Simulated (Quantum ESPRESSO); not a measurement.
## Co: geometry relaxation (part 2 of 2)

The same run, continued: Co (P6₃/mmc, 2 atoms in the cell); Kohn-Sham DFT of a periodic cell, AM05, SPMS 1.0 PBE, spin-polarised (Quantum ESPRESSO 7.5); cutoff 952.4 eV, 8×8×5 k-mesh, fermi-dirac of 0.05 eV, collinear spins. The structure derives from a Materials Project entry.

Geometry of the input (Å; fractional positions):
```
2.4720  0.0000  0.0000
-1.2360  2.1408  0.0000
0.0000  0.0000  4.0211
Co 0.6667  0.3333  0.7500
Co 0.3333  0.6667  0.2500
```

**Log, continued**
```
   -74.4927 -74.4683 -38.0902 -38.0330 -37.9771 -37.8949 -37.8585 -37.8318
    15.5773  16.4924  16.9847  17.6658  18.7038  18.7596  19.4196  20.2448
    20.3454  20.5424  20.6328  24.9826  29.3741  32.1639  35.0073  37.4542
    40.0425  43.4424  43.9498  44.4972

          k = 0.0000 0.4330 0.2459 (  1429 PWs)   bands (ev):

   -74.4851 -74.4758 -38.0983 -38.0734 -37.9147 -37.8755 -37.8722 -37.8513
    15.7835  16.1954  17.2438  17.5545  19.1137  19.1367  19.7231  19.8427
    20.4308  20.5383  20.7713  22.5128  30.3418  31.7227  37.3570  39.1200
    40.9084  41.5619  42.6876  43.5722

          k = 0.0000-0.5774 0.0000 (  1424 PWs)   bands (ev):

   -74.4848 -74.4645 -38.0992 -38.0445 -37.9982 -37.9136 -37.8831 -37.8317
    16.2139  16.2440  16.5392  18.4389  18.4523  18.6073  18.9697  20.6300
    20.6966  20.7840  22.4498  24.4883  30.7238  31.3970  33.7989  35.1255
    35.9833  43.2989  43.3468  46.1598

          k = 0.0000-0.5774 0.1230 (  1418 PWs)   bands (ev):

   -74.4828 -74.4665 -38.1182 -38.0682 -37.9628 -37.9058 -37.8755 -37.8396
    15.8951  16.3025  17.1127  17.4818  18.6167  18.9898  19.9046  20.4033
    20.6759  20.7725  22.0917  24.1949  29.6513  29.8756  36.0835  36.6174
    37.0080  43.0301  43.4718  43.7957

          k = 0.0000-0.5774 0.2459 (  1422 PWs)   bands (ev):

   -74.4778 -74.4715 -38.1292 -38.1085 -37.9092 -37.8854 -37.8774 -37.8601
    15.8559  16.1485  17.1953  17.4071  19.1096  19.5589  19.7859  20.6434
    20.7044  20.7421  21.8739  23.2260  28.6295  28.6604  38.3521  39.4707
    39.8374  40.8521  42.5093  43.4541

          k = 0.1250 0.2165 0.0000 (  1406 PWs)   bands (ev):

   -74.5235 -74.4738 -38.1041 -37.9270 -37.9051 -37.8539 -37.8196 -37.8098
    13.3702  16.6285  17.7836  17.8202  18.6280  18.7448  19.1188  19.2309
    19.3983  19.7032  20.5695  24.6749  27.8337  36.4658  37.0805  43.2204
    44.1919  45.1393  45.3828  48.5627

          k = 0.1250 0.2165 0.1230 (  1411 PWs)   bands (ev):

   -74.5187 -74.4785 -38.0853 -37.9185 -37.9152 -37.8628 -37.8226 -37.8156
    13.7165  16.6288  17.5077  17.8541  18.4762  18.6987  18.9892  19.3154
    19.6736  19.7015  20.5153  22.9498  30.4389  36.7886  37.4730  41.4349
    42.2036  45.4022  46.6595  47.0965

          k = 0.1250 0.2165 0.2459 (  1419 PWs)   bands (ev):

   -74.5063 -74.4910 -38.0349 -37.9701 -37.8862 -37.8636 -37.8362 -37.8298
    14.6724  15.9169  17.4905  17.9155  18.1717  18.4906  19.0076  19.2158
    20.0059  20.1659  20.3567  21.2235  34.7172  37.6889  38.4282  39.1939
    39.6785  41.1133  47.5811  48.3074

          k = 0.1250 0.3608 0.0000 (  1428 PWs)   bands (ev):

   -74.5024 -74.4668 -38.0510 -38.0125 -37.9807 -37.8967 -37.8479 -37.8370
    15.0891  16.8614  17.0510  17.5669  18.4269  18.6657  18.9430  19.6421
    20.1853  20.5971  20.6743  27.3787  28.3655  31.5983  34.6205  38.9492
    40.7030  42.0097  44.4134  47.3621

          k = 0.1250 0.3608 0.1230 (  1426 PWs)   bands (ev):

   -74.4990 -74.4702 -38.0683 -38.0045 -37.9654 -37.8996 -37.8505 -37.8375
    15.2839  16.8750  17.0186  17.6718  18.3415  18.8115  18.8430  19.6994
    20.2441  20.3190  20.8298  24.6844  31.2957  32.2971  35.0172  37.0670
    40.2346  42.9285  46.2796  46.9891

          k = 0.1250 0.3608 0.2459 (  1422 PWs)   bands (ev):

   -74.4901 -74.4791 -38.0674 -38.0389 -37.9165 -37.8944 -37.8613 -37.8476
    15.7858  16.3976  17.3963  17.7789  18.2697  18.5734  19.1122  19.5562
    20.3534  20.5444  20.9732  22.2921  32.7809  34.1999  35.9879  37.0648
    38.0984  41.3046  46.4101  47.9619

          k = 0.1250 0.5052 0.0000 (  1423 PWs)   bands (ev):

   -74.4848 -74.4645 -38.0781 -38.0266 -37.9986 -37.9301 -37.8827 -37.8548
    16.2976  16.5638  16.6527  17.9757  18.3383  18.6202  18.9661  20.3683
    20.6082  20.6303  22.2639  26.0035  30.3824  31.1965  33.2068  35.0191
    36.5176  40.9808  43.2742  46.7265

          k = 0.1250 0.5052 0.1230 (  1422 PWs)   bands (ev):

   -74.4829 -74.4664 -38.0975 -38.0515 -37.9680 -37.9186 -37.8814 -37.8537
    16.0898  16.6006  17.1000  17.5314  18.3506  19.0459  19.1793  20.2541
    20.4016  20.7084  22.2816  25.4226  28.9734  31.6397  33.7030  35.5257
    38.8897  39.2298  45.3275  46.8352

          k = 0.1250 0.5052 0.2459 (  1420 PWs)   bands (ev):

   -74.4778 -74.4715 -38.1093 -38.0902 -37.9324 -37.9050 -37.8782 -37.8553
    16.1007  16.4090  17.2846  17.6243  18.5355  19.2123  19.5229  19.8055
    20.4710  20.7416  22.6457  23.8825  28.9712  30.0579  35.1330  36.9906
    39.0273  41.5364  45.3884  46.5760

          k = 0.2500 0.4330 0.0000 (  1412 PWs)   bands (ev):

   -74.4849 -74.4644 -38.0419 -38.0192 -37.9991 -37.9393 -37.8898 -37.8823
    16.5110  16.7883  17.1544  17.1699  18.1886  18.6639  18.9773  19.8848
    20.5166  20.6323  22.2881  28.6455  29.4401  30.1444  31.5543  37.6820
    37.7093  38.9400  39.8287  51.7735

          k = 0.2500 0.4330 0.1230 (  1417 PWs)   bands (ev):

   -74.4829 -74.4664 -38.0599 -38.0486 -37.9558 -37.9508 -37.8930 -37.8633
    16.5281  16.7183  17.2207  17.4108  18.3558  18.4437  18.9776  19.9412
    20.2270  20.7248  22.4578  26.6520  29.8460  30.5742  33.4240  35.6934
    36.1795  41.7160  42.2442  49.3383

          k = 0.2500 0.4330 0.2459 (  1420 PWs)   bands (ev):

   -74.4778 -74.4715 -38.0807 -38.0702 -37.9543 -37.9367 -37.8750 -37.8541
    16.5669  16.6389  17.5074  17.8749  18.0284  18.3521  19.0883  19.5147
    20.4474  20.7700  23.0010  24.3746  30.9210  31.5174  32.7902  33.5004
    38.8374  42.8634  45.6715  47.6466

          k = 0.2500 0.5774 0.0000 (  1428 PWs)   bands (ev):

   -74.4747 -74.4663 -38.0575 -38.0040 -37.9805 -37.9610 -37.9157 -37.9131
    16.7133  16.9135  16.9700  17.5364  18.2267  18.3944  19.1830  20.2766
    20.4816  20.5002  24.5370  25.6889  28.7389  32.7862  32.8814  34.5451
    36.2854  37.2729  38.9554  52.2490

          k = 0.2500 0.5774 0.1230 (  1413 PWs)   bands (ev):

   -74.4739 -74.4671 -38.0670 -38.0338 -38.0022 -37.9330 -37.9138 -37.8818
    16.6321  17.0954  17.2197  17.3454  18.1716  18.4419  19.2062  20.1457
    20.3198  20.5648  24.8623  25.7366  28.8850  30.9613  31.5319  34.7143
    37.6214  38.5442  41.6199  51.1067

          k = 0.2500 0.5774 0.2459 (  1416 PWs)   bands (ev):

   -74.4718 -74.4692 -38.0827 -38.0719 -37.9879 -37.9588 -37.8706 -37.8593
    16.7113  16.9813  17.4269  17.6519  18.0414  18.3584  19.3057  19.5765
    20.4598  20.5937  25.5042  25.8065  28.7675  29.2031  31.2884  32.6909
    41.2566  42.1429  45.1516  46.7046

 ------ SPIN DOWN ----------

          k = 0.0000 0.0000 0.0000 (  1389 PWs)   bands (ev):

   -73.7351 -73.6723 -37.0664 -36.7854 -36.7854 -36.7337 -36.7337 -36.6978
    11.7947  16.3675  19.4937  19.5406  19.5406  19.9000  19.9000  20.3863
    20.3863  20.6089  21.5981  21.5981  28.0972  42.7506  45.9595  46.0169
    46.0169  46.0471  47.2376  47.2376

          k = 0.0000 0.0000 0.1230 (  1430 PWs)   bands (ev):

   -73.7292 -73.6783 -37.0317 -36.7805 -36.7805 -36.7386 -36.7386 -36.7335
    12.1975  16.0823  19.3694  19.4632  19.4632  19.7142  19.7887  19.7887
    20.6202  20.6202  21.5681  21.5681  29.9917  42.3646  43.8107  45.1951
    46.3537  46.3537  47.3450  47.3450

          k = 0.0000 0.0000 0.2459 (  1436 PWs)   bands (ev):

   -73.7135 -73.6941 -36.9403 -36.8264 -36.7675 -36.7675 -36.7516 -36.7516
    13.3358  14.9076  18.9887  19.0912  19.4363  19.4363  19.5724  19.5724
    21.0519  21.0519  21.4037  21.4037  33.9578  38.5674  43.2170  43.9592
    47.1965  47.1965  47.5639  47.5639

          k = 0.0000 0.1443 0.0000 (  1403 PWs)   bands (ev):

   -73.7271 -73.6686 -37.0484 -36.8252 -36.7981 -36.7746 -36.7403 -36.7050
    12.3470  16.7266  19.0918  19.3444  19.7089  19.8214  19.8994  20.1486
    20.2112  20.2657  21.6687  23.3282  28.1510  39.5268  42.6102  43.0540
    45.8143  46.7450  47.4652  50.5395

          k = 0.0000 0.1443 0.1230 (  1412 PWs)   bands (ev):

   -73.7215 -73.6742 -37.0187 -36.8179 -36.7926 -36.7897 -36.7459 -36.7277
    12.7364  16.4847  18.8713  19.1278  19.4791  19.6948  19.8294  20.0185
    20.5267  20.5834  21.6132  22.5109  30.2362  39.7893  42.6128  43.0275
    43.8933  44.9184  47.5464  48.6343

          k = 0.0000 0.1443 0.2459 (  1427 PWs)   bands (ev):

   -73.7069 -73.6888 -36.9414 -36.8497 -36.7969 -36.7782 -36.7674 -36.7603
    13.8361  15.3562  18.6411  18.9926  19.2790  19.5658  19.6584  19.8007
    21.0014  21.1172  21.3975  21.7041  34.3058  38.9398  40.6017  41.8440
    44.2500  44.7202  45.7712  46.1827

          k = 0.0000 0.2887 0.0000 (  1425 PWs)   bands (ev):

   -73.7069 -73.6602 -37.0004 -36.9221 -36.8716 -36.8277 -36.7575 -36.7270
    13.8722  17.3582  18.1934  18.6383  19.4621  19.8562  19.9470  20.5158
    20.5547  20.7865  21.7749  25.8879  28.3818  34.0481  39.3042  41.1338
    41.5086  45.4319  45.6984  49.5436

          k = 0.0000 0.2887 0.1230 (  1420 PWs)   bands (ev):

   -73.7025 -73.6647 -36.9965 -36.9016 -36.8832 -36.8210 -36.7642 -36.7402
    14.2012  17.2442  18.0165  18.7251  19.2782  19.8382  19.9054  20.5971
    20.7588  20.7614  21.6784  24.0738  31.0519  34.4037  39.0944  39.8346
    42.6644  44.1579  46.1968  46.4620

          k = 0.0000 0.2887 0.2459 (  1413 PWs)   bands (ev):

   -73.6908 -73.6764 -36.9737 -36.9328 -36.8363 -36.8035 -36.7818 -36.7792
    15.1116  16.3299  18.2397  18.6952  19.1579  19.5231  20.0777  20.3554
    21.0510  21.3456  21.4105  22.3550  34.9550  35.5833  37.1563  40.1375
    41.3402  43.5212  43.6224  44.4670

          k = 0.0000 0.4330 0.0000 (  1421 PWs)   bands (ev):

   -73.6846 -73.6540 -37.0203 -36.9658 -36.9400 -36.8563 -36.7756 -36.7613
    15.7812  17.2511  17.5145  18.6215  19.5529  19.6374  19.6994  21.3697
    21.5120  21.6584  21.8342  27.6946  28.7803  30.7783  36.8212  36.9391
    38.0436  43.8842  43.8965  47.2178

          k = 0.0000 0.4330 0.1230 (  1418 PWs)   bands (ev):

   -73.6817 -73.6569 -37.0395 -36.9871 -36.8966 -36.8486 -36.7833 -36.7641
    15.8950  17.1645  17.6860  18.4504  19.6177  19.7169  20.1218  21.3220
    21.4057  21.5289  21.7510  25.4359  29.7992  32.3883  35.3094  37.5570
    40.2087  43.4987  44.1664  44.6650

          k = 0.0000 0.4330 0.2459 (  1429 PWs)   bands (ev):

   -73.6740 -73.6646 -37.0470 -37.0242 -36.8318 -36.8285 -36.8035 -36.7842
    16.2358  16.7441  18.0436  18.3831  19.8361  20.1703  20.4038  20.7855
    21.5008  21.6244  21.7145  23.1433  30.7411  32.0571  37.5420  39.2562
    40.9833  41.7235  42.8876  43.7183

          k = 0.0000-0.5774 0.0000 (  1424 PWs)   bands (ev):

   -73.6737 -73.6531 -37.0612 -37.0041 -36.9050 -36.8679 -36.7856 -36.7832
    16.7338  16.9566  17.2931  18.8560  19.4369  19.5112  19.8969  21.7118
    21.8505  21.8740  23.1836  25.0451  30.9834  31.5942  34.1621  35.4338
    36.0421  43.2767  43.5980  46.2876

          k = 0.0000-0.5774 0.1230 (  1418 PWs)   bands (ev):

   -73.6717 -73.6551 -37.0747 -37.0248 -36.8745 -36.8599 -36.7913 -36.7816
    16.4966  16.9830  17.8228  18.1778  19.6236  19.8701  20.5872  21.5234
    21.7679  21.8619  22.7387  24.7083  30.0153  30.2460  36.2987  36.6977
    37.2474  43.0641  43.7124  43.9518

          k = 0.0000-0.5774 0.2459 (  1422 PWs)   bands (ev):

   -73.6666 -73.6602 -37.0826 -37.0622 -36.8387 -36.8223 -36.8126 -36.7881
    16.4744  16.7653  18.0158  18.2165  20.1435  20.3216  20.8632  21.5711
    21.7909  21.8300  22.1314  23.6531  29.1173  29.1598  38.4736  39.5588
    39.9702  41.0029  42.6760  43.6654

          k = 0.1250 0.2165 0.0000 (  1406 PWs)   bands (ev):

   -73.7130 -73.6625 -37.0154 -36.8821 -36.8597 -36.8062 -36.7606 -36.7197
    13.3935  17.2820  18.4891  18.6412  19.5475  19.7559  20.1204  20.2232
    20.3855  20.7105  21.7130  25.1782  28.3229  36.6690  37.2851  43.2526
    44.3267  45.2708  45.4688  48.7602

          k = 0.1250 0.2165 0.1230 (  1411 PWs)   bands (ev):

   -73.7082 -73.6674 -36.9992 -36.8677 -36.8665 -36.8102 -36.7667 -36.7341
    13.7484  17.1354  18.2081  18.7180  19.4373  19.6144  19.9799  20.3189
    20.6884  20.7420  21.6449  23.6724  30.7984  36.9883  37.6800  41.5294
    42.3620  45.5421  46.7487  47.1740

          k = 0.1250 0.2165 0.2459 (  1419 PWs)   bands (ev):

   -73.6956 -73.6800 -36.9564 -36.9039 -36.8272 -36.8059 -36.7810 -36.7706
    14.7425  16.1057  18.3316  18.7932  19.0769  19.3902  20.0019  20.2029
    21.0624  21.2415  21.4353  22.1828  34.9813  37.8791  38.6362  39.3932
    39.8143  41.2889  47.6545  48.3789

          k = 0.1250 0.3608 0.0000 (  1428 PWs)   bands (ev):

   -73.6916 -73.6554 -36.9711 -36.9601 -36.9381 -36.8505 -36.7888 -36.7490
    15.1908  17.6077  17.7753  18.3053  19.3977  19.5593  19.9093  20.6632
    21.2236  21.6675  21.7428  27.8023  28.7360  31.8942  34.8179  39.1166
    40.8949  42.1282  44.5750  47.5370

          k = 0.1250 0.3608 0.1230 (  1426 PWs)   bands (ev):

   -73.6881 -73.6589 -37.0031 -36.9570 -36.8992 -36.8497 -36.7965 -36.7520
    15.4303  17.5004  17.7927  18.4282  19.2455  19.6849  19.8225  20.7320
    21.3262  21.3665  21.8743  25.2294  31.6270  32.5549  35.2305  37.2831
    40.3970  43.0627  46.4043  47.1267

          k = 0.1250 0.3608 0.2459 (  1422 PWs)   bands (ev):

   -73.6791 -73.6679 -37.0088 -36.9861 -36.8497 -36.8344 -36.8061 -36.7726
    16.0655  16.8623  18.1875  18.5587  19.0992  19.3894  20.1174  20.5919
    21.4274  21.6269  21.9047  23.0238  33.0901  34.4648  36.2324  37.2514
    38.2882  41.4328  46.5275  48.0486

          k = 0.1250 0.5052 0.0000 (  1423 PWs)   bands (ev):

   -73.6737 -73.6531 -37.0392 -36.9856 -36.9055 -36.8851 -36.8072 -36.7851
    16.7391  17.2887  17.4145  18.4884  19.3009  19.5436  19.8908  21.4241
    21.7096  21.7546  23.0515  26.4639  30.7038  31.4385  33.3873  35.3153
    36.7463  41.0811  43.4280  46.9174

          k = 0.1250 0.5052 0.1230 (  1422 PWs)   bands (ev):

   -73.6717 -73.6550 -37.0522 -37.0065 -36.8954 -36.8586 -36.8192 -36.7756
    16.6427  17.2782  17.7702  18.2667  19.2925  19.8608  20.0360  21.3401
    21.4905  21.8018  23.0304  25.8386  29.4072  31.9210  33.9059  35.7631
    39.0748  39.3862  45.4215  47.0204

          k = 0.1250 0.5052 0.2459 (  1420 PWs)   bands (ev):

   -73.6666 -73.6602 -37.0607 -37.0422 -36.8743 -36.8470 -36.8062 -36.7767
    16.7054  17.0207  18.0924  18.4323  19.3669  19.9681  20.4419  20.8121
    21.5573  21.8529  23.2420  24.3358  29.4382  30.4573  35.3432  37.2013
    39.1630  41.6238  45.5745  46.6814

          k = 0.2500 0.4330 0.0000 (  1412 PWs)   bands (ev):

   -73.6738 -73.6530 -37.0016 -36.9778 -36.9060 -36.8949 -36.8435 -36.7846
    16.8207  17.5595  17.8428  17.8817  19.1231  19.5980  19.8864  20.9337
    21.6559  21.7131  23.1103  28.9532  29.7715  30.5057  31.7873  37.8474
    37.9568  39.1509  39.9957  51.9009

          k = 0.2500 0.4330 0.1230 (  1417 PWs)   bands (ev):

   -73.6718 -73.6550 -37.0059 -37.0055 -36.9056 -36.8760 -36.8409 -36.7742
    16.9045  17.4598  17.9343  18.1420  19.2011  19.3455  19.9006  21.0002
    21.3323  21.8219  23.2613  27.0361  30.1830  30.9046  33.6445  35.9536
    36.4011  41.8640  42.3949  49.4407

          k = 0.2500 0.4330 0.2459 (  1420 PWs)   bands (ev):

   -73.6666 -73.6602 -37.0272 -37.0207 -36.9040 -36.8838 -36.8001 -36.7721
    17.1000  17.3064  18.2533  18.5684  18.8912  19.1159  20.0634  20.5589
    21.5360  21.8845  23.6806  24.8762  31.2579  31.8508  33.0656  33.7885
    38.9938  42.9673  45.7808  47.8044

          k = 0.2500 0.5774 0.0000 (  1428 PWs)   bands (ev):

   -73.6635 -73.6549 -37.0178 -36.9621 -36.9376 -36.8704 -36.8663 -36.8166
    17.5002  17.5111  17.6675  18.0820  19.1548  19.2971  20.1131  21.3412
    21.5835  21.6181  25.0640  26.1942  29.0462  33.0656  33.0777  34.8580
    36.5077  37.4761  39.1322  52.3889

          k = 0.2500 0.5774 0.1230 (  1413 PWs)   bands (ev):

   -73.6627 -73.6557 -37.0220 -36.9855 -36.9515 -36.8842 -36.8315 -36.7957
    17.3385  17.7845  17.9237  17.9889  19.0545  19.2548  20.1415  21.2472
    21.3953  21.6611  25.3698  26.2166  29.2128  31.2839  31.8457  34.9724
    37.8017  38.7371  41.7732  51.1946

          k = 0.2500 0.5774 0.2459 (  1416 PWs)   bands (ev):

   -73.6605 -73.6579 -37.0315 -37.0201 -36.9408 -36.9117 -36.7894 -36.7766
    17.4144  17.6555  18.2117  18.4444  18.7919  19.0719  20.2668  20.6152
    21.5565  21.7008  25.9353  26.2252  29.1845  29.6289  31.6065  32.9842
    41.3727  42.2815  45.2793  46.8100

     the spin up/dw Fermi energies are    20.6540   20.8836 ev

!    total energy              =    -565.36046426 Ry
     estimated scf accuracy    <          1.1E-10 Ry
     smearing contrib. (-TS)   =      -0.00265246 Ry
     internal energy E=F+TS    =    -565.35781180 Ry

     The total energy is F=E-TS. E is the sum of the following terms:
     one-electron contribution =    -190.14430274 Ry
     hartree contribution      =     118.08030644 Ry
     xc contribution           =     -91.65657462 Ry
     ewald contribution        =    -401.63724088 Ry

     total magnetization       =     2.00 Bohr mag/cell
     absolute magnetization    =     2.20 Bohr mag/cell

     convergence has been achieved in  18 iterations

     Forces acting on atoms (cartesian axes, Ry/au):

     atom    1 type  1   force =     0.00000000    0.00000000    0.00000000
     atom    2 type  2   force =     0.00000000   -0.00000000    0.00000000

     Total force =     0.000000     Total SCF correction =     0.000000

     BFGS Geometry Optimization
     Energy error            =      8.1E-49 Ry
     Gradient error          =      6.4E-25 Ry/Bohr

     bfgs converged in   1 scf cycles and   0 bfgs steps
     (criteria: energy <  1.0E-05 Ry, force <  4.0E-04 Ry/Bohr)

     End of BFGS Geometry Optimization

     Final energy             =    -565.3604642561 Ry
Begin final coordinates

ATOMIC_POSITIONS (alat)
Co1              0.5000000007        0.2886751349        1.2200073552
Co2              0.0000000000        0.5773502700        0.4066691184
End final coordinates

=------------------------------------------------------------------------------=
   JOB DONE.
=------------------------------------------------------------------------------=
```

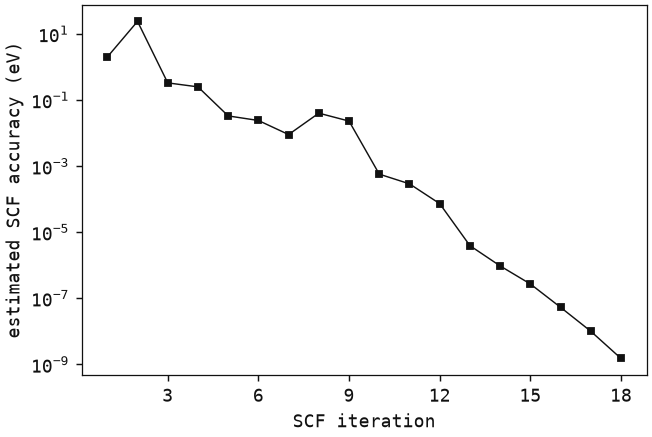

Fig. 1: Convergence of the self-consistent field: estimated SCF accuracy against the iteration. The field takes 18 iterations in all.

The AM05 relaxation behind this (2 atoms in its input) took 48 s of wall time on one thread of Arm Neoverse V1. Launch command: `OMP_NUM_THREADS=1 pw.x -in pw.in > pw.out`. The host was shared, so the time is rough.
